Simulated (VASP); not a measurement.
## GaN: one change and its effect

System: GaN (Fm-3m, 2 atoms in the cell).
Method of the first run: Kohn-Sham DFT of a periodic cell, PBE, VASP PAW PBE potentials, recommended, no spin polarisation (VASP 6.6.1).

The structure derives from a Materials Project entry. 

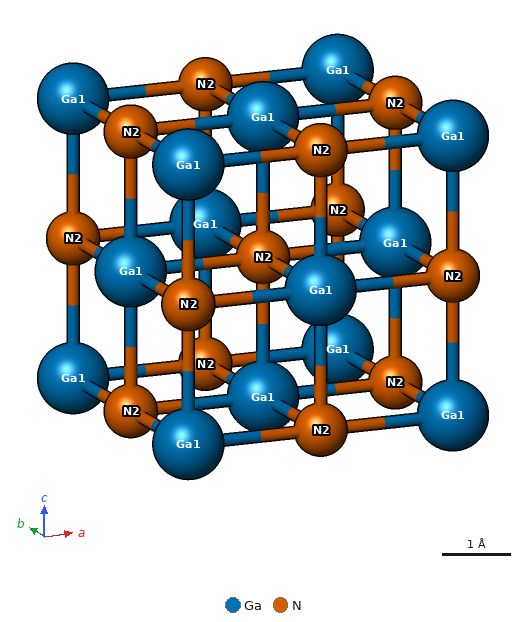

The starting structure (ball-and-stick view of the cell 4 times as large as that of the calculation, set on its symmetry axes, seen at an oblique angle; atoms are numbered from 1 in the order of the input). Near neighbours in the crystal (not all of them lie inside the picture): Ga has 6 N at 2.14 Å; N has 6 Ga at 2.14 Å.

**INCAR, the first run**
```
SYSTEM = GaN
PREC     = Accurate       ! precision mode
ENCUT    = 600            ! plane-wave cutoff, eV
EDIFF    = 1E-7           ! SCF threshold, eV
ISMEAR   = 0              ! smearing method
SIGMA    = 0.02           ! smearing width, eV
LREAL    = .False.        ! projectors in reciprocal space
LASPH    = .True.         ! aspherical terms in the spheres
NELM     = 80             ! most SCF steps
ALGO     = Normal         ! electronic algorithm
ISIF     = 3              ! what is computed and relaxed
LWAVE    = .False.        ! write WAVECAR
LCHARG   = .False.        ! write CHGCAR
GGA      = PE             ! functional
IBRION   = 2              ! ionic algorithm
NSW      = 90             ! ionic steps
EDIFFG   = -0.005         ! ionic threshold
```

**KPOINTS, the first run**
```
regular mesh
0
Gamma
  14 14 14
  0 0 0
```

**POSCAR, the first run**
```
GaN
1.0
    0.0000000000      2.1352350000      2.1352350000
    2.1352350000      0.0000000000      2.1352350000
    2.1352350000      2.1352350000      0.0000000000
Ga N
1 1
Direct
    0.0000000000      0.0000000000      0.0000000000
    0.5000000000      0.5000000000      0.5000000000
```

Launched with:
```bash
cat potpaw_PBE.64/Ga_d/POTCAR potpaw_PBE.64/N/POTCAR > POTCAR
mpirun -np 1 vasp_std > vasp.out
```

Hardware: 1 thread of Intel Xeon (Granite Rapids), 64 GiB of memory available, shared host.

**OSZICAR and lines of OUTCAR (the first run)**
```
N       E                     dE             d eps       ncg     rms          rms(c)
DAV:   1     0.835666930298E+02    0.83567E+02   -0.10592E+04  2994   0.283E+03
DAV:   2    -0.664263790794E+01   -0.90209E+02   -0.84197E+02  3017   0.369E+02
DAV:   3    -0.129063762352E+02   -0.62637E+01   -0.62089E+01  3099   0.875E+01
DAV:   4    -0.129972840889E+02   -0.90908E-01   -0.90841E-01  3149   0.112E+01
DAV:   5    -0.129985316045E+02   -0.12475E-02   -0.12475E-02  3034   0.121E+00    0.725E+00
DAV:   6    -0.112269467727E+02    0.17716E+01   -0.53116E+00  3876   0.483E+01    0.241E+00
DAV:   7    -0.112229729369E+02    0.39738E-02   -0.28250E-01  2754   0.675E+00    0.153E+00
[...]
DAV:   5    -0.112085276137E+02    0.28989E-06   -0.10808E-06  3094   0.145E-02    0.135E-03
DAV:   6    -0.112085275994E+02    0.14286E-07   -0.38486E-08  1477   0.248E-03
   2 F= -.11208528E+02 E0= -.11208528E+02  d E =-.842462E-05
       N       E                     dE             d eps       ncg     rms          rms(c)
DAV:   1    -0.112086193009E+02   -0.91687E-04   -0.12095E-03  3164   0.968E-01    0.557E-02
DAV:   2    -0.112085558581E+02    0.63443E-04   -0.98535E-05  3249   0.342E-01    0.265E-02
DAV:   3    -0.112085377977E+02    0.18060E-04   -0.26045E-05  3272   0.186E-01    0.528E-03
DAV:   4    -0.112085361943E+02    0.16034E-05   -0.38842E-06  3737   0.298E-02    0.117E-03
DAV:   5    -0.112085361744E+02    0.19870E-07   -0.14620E-07  1611   0.541E-03
   3 F= -.11208536E+02 E0= -.11208536E+02  d E =-.169996E-04
[... from OUTCAR:]
  free energy    TOTEN  =       -11.20853617 eV
  energy without entropy =      -11.20853617  energy(sigma->0) =      -11.20853617
 E-fermi :   7.6783     XC(G=0): -12.8977     alpha+bet :-15.7084
  free  energy   TOTEN  =       -11.2085361744 eV
  energy  without entropy=      -11.2085361744  energy(sigma->0) =      -11.20853617
```

For the second run the input was changed thus:
```diff
+IVDW     = 12             ! dispersion correction
```

How does the second run compare with the first run?

The total energies belong to different models, so their difference says nothing on which is more stable or more accurate. The gap on the mesh goes from 0.39 to 0.54 eV. The volume per atom goes from 9.75 to 9.51 Å³. The SCF takes 29 iterations over all geometry steps against 24.

**OSZICAR and lines of OUTCAR (the second run)**
```
N       E                     dE             d eps       ncg     rms          rms(c)
DAV:   1     0.835666930298E+02    0.83567E+02   -0.10592E+04  2994   0.283E+03
DAV:   2    -0.664263790794E+01   -0.90209E+02   -0.84197E+02  3017   0.369E+02
DAV:   3    -0.129063762352E+02   -0.62637E+01   -0.62089E+01  3099   0.875E+01
DAV:   4    -0.129972840889E+02   -0.90908E-01   -0.90841E-01  3149   0.112E+01
DAV:   5    -0.129985316045E+02   -0.12475E-02   -0.12475E-02  3034   0.121E+00    0.725E+00
DAV:   6    -0.112269467727E+02    0.17716E+01   -0.53116E+00  3876   0.483E+01    0.241E+00
DAV:   7    -0.112229729369E+02    0.39738E-02   -0.28250E-01  2754   0.675E+00    0.153E+00
[...]
       N       E                     dE             d eps       ncg     rms          rms(c)
DAV:   1    -0.112561965701E+02   -0.73524E-01   -0.81343E-01  3109   0.260E+01    0.143E+00
DAV:   2    -0.112143654877E+02    0.41831E-01   -0.63094E-02  3239   0.868E+00    0.689E-01
DAV:   3    -0.112020525676E+02    0.12313E-01   -0.18078E-02  3242   0.499E+00    0.129E-01
DAV:   4    -0.112009903133E+02    0.10623E-02   -0.27233E-03  3721   0.840E-01    0.321E-02
DAV:   5    -0.112009733061E+02    0.17007E-04   -0.97737E-05  3149   0.168E-01    0.127E-02
DAV:   6    -0.112009727929E+02    0.51319E-06   -0.39751E-06  3429   0.262E-02    0.898E-03
DAV:   7    -0.112009723466E+02    0.44631E-06   -0.80342E-07  2844   0.155E-02    0.410E-04
DAV:   8    -0.112009723060E+02    0.40615E-07   -0.78573E-08  1417   0.885E-03
   3 F= -.11810998E+02 E0= -.11810998E+02  d E =-.688133E-02
[... from OUTCAR:]
  energy without entropy =      -11.20097231  energy(sigma->0) =      -11.20097231
 E-fermi :   7.9438     XC(G=0): -13.0345     alpha+bet :-16.0935
  external pressure =        0.01 kB  Pullay stress =        0.00 kB
  free  energy   TOTEN  =       -11.8109980229 eV
  energy  without entropy=      -11.8109980229  energy(sigma->0) =      -11.81099802
```

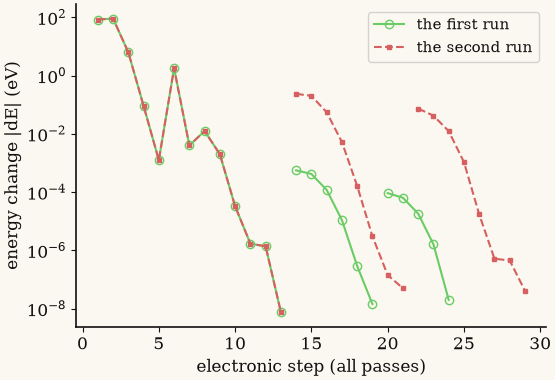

Convergence of the two runs: energy change |dE| against the electronic step. A break in a curve parts two SCF passes. The first run takes 24 steps in all, and the second run takes 29.

**The two runs side by side**

```tsv
quantity	the first run	the second run
outcome	converged	converged
free energy per atom (eV)	−5.6043	−5.9055
gap on the mesh (eV)	0.39	0.54
pressure (GPa)	0.02	0.00
volume per atom (Å³)	9.75	9.51
largest force (eV/Å)	0.000	0.000
SCF iterations	24	29
irreducible k-points	104	104
```

Wall-clock times with 2 atoms in the input: PBE cell relaxation, 17 s; PBE+D3(BJ) cell relaxation, 20 s. They ran on one MPI rank of Intel Xeon 6975P-C (Granite Rapids). Each time covers all that its run computed. The machines were shared with other jobs.
